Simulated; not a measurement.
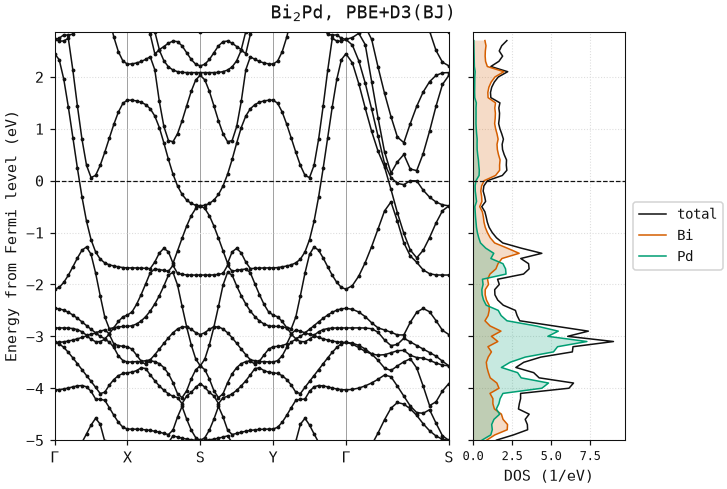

Band structure and density of states. Energies are counted from the Fermi level. The partial curves are projected on Löwdin-orthogonalised atomic shells.

System: Bi₂Pd (slab), 3 atoms in the cell.

```
Bi Pd
1.0
     3.25408    0.00000    0.00000
     0.00000    3.25408    0.00000
     0.00000    0.00000   33.09160
Bi Pd
2 1
Cartesian
  0.0000 0.0000 14.6702
  0.0000 0.0000 18.4214
  1.6270 1.6270 16.5458
```

Method: DFT PBE+D3(BJ), scalar-relativistic, plane waves, PAW, no spin polarisation, 12×12×1 k mesh, 420 eV cutoff, Gaussian smearing of 0.1 eV.

> Is there a gap at the Fermi level?

A metal: 2 bands cross the Fermi level along this path.

> Which levels at S lie nearest to the Fermi level?

At S the nearest levels lie 0.48 eV below and 2.03 eV above the Fermi level.

> What is the density of states at the Fermi level?

The density of states at the Fermi level isn't well fixed here: it changes fast, and within 0.3 eV it runs from 0.65 to 2.2 per eV and cell.

> Where is the tallest peak in the window, and which states make it?

The tallest peak in the window is at −3.1 eV; by projected weight it is Pd (80 %) and Bi (20 %).

Spin-orbit coupling is left out, which matters for Bi.

Cost: the PBE+D3(BJ) single point behind this (3 atoms in its input) needed 29 s (wall time) on 4 threads of Arm Neoverse V1, with a peak memory of 0.97 GiB. The command was `dft run input.yaml --threads 4 --pin off --max-ram 10240MiB --backend cpu --events-out ev --progress --plain --runs-dir out`. The host was shared, and the program was a development build.
